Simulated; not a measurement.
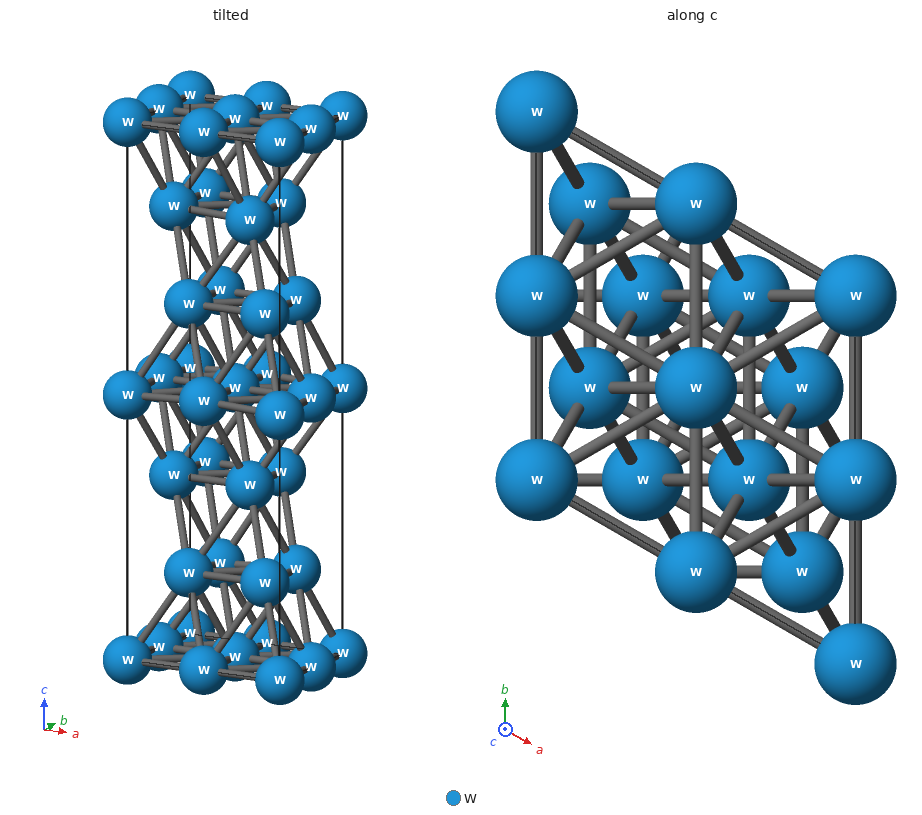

Structure drawing (ball-and-stick), viewed slightly off an axis and along the c axis. The frame is the conventional unit cell; atoms at its boundary are shown with their periodic copies.

W, space group R3m (No. 160), a = 5.74 Å, b = 5.74 Å, c = 14.06 Å, α = 90.00°, β = 90.00°, γ = 120.00°.

Computational set-up: DFT r2SCAN, scalar-relativistic, plane waves, PAW, a 500 eV plane-wave basis, k-points about 0.13 Å⁻¹ apart, Gaussian smearing of 0.15 eV, no spin polarisation.

Predict the gap.

No gap: in this calculation bands cross the Fermi level.

Which way would the volume go on relaxing?

The computed pressure is -8.6 GPa (stretched: it would shrink).

The starting point was a structure as deposited in the Crystallography Open Database. The cell was then strained or its atoms displaced on purpose. It was run through an electronic-structure code as a DFT input.

At this level of theory the run's own cell isn't at rest (stretched, at -9 GPa and forces up to 1.0 eV/Å), so its distances can differ from those at equilibrium, the more so the softer the solid.

A run of the r2SCAN single point behind this (8 atoms in its input) took 35 s of wall time on 2 threads of Intel Xeon 6975P-C (Granite Rapids), with a peak memory of 1.4 GiB. The host was shared with other jobs. The program was a development build.
